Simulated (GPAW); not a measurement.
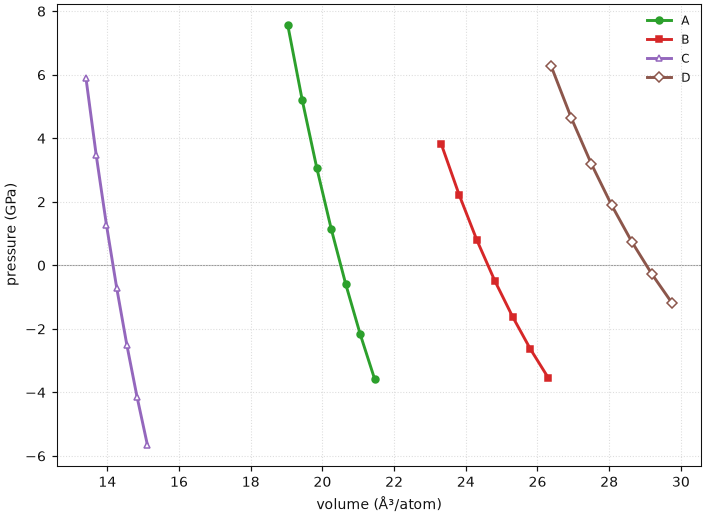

Plotted: pressure against volume, with one curve for each compound, for AlP, BeS, CdS and HgSe (all in space group F-43m (No. 216)). The labels are replaced by letters.

Calculation (GPAW 26.7.0): PAW DFT in plane waves, on a grid or in atomic orbitals, no spin polarisation; energies at scaled volumes of the given cell, shape and fractions fixed, counted from the fit's minimum, third-order Birch-Murnaghan fit. Level: PBEsol.

occupations Fermi–Dirac; smearing width 0.05 eV; potentials PAW data sets made by gpaw setup for the functional.

> Which letter stands for which compound?

A: AlP; B: CdS; C: BeS; D: HgSe.

Keep in mind: spin-orbit coupling left out, heavy elements (HgSe).

Timing: 4 timed runs behind this (PBEsol equation of state; inputs of 2 atoms) took 54 s to 2.2 min of wall time each, on one thread of various Arm Neoverse and Intel Xeon processors. The hosts were shared with other jobs, which can slow a run.
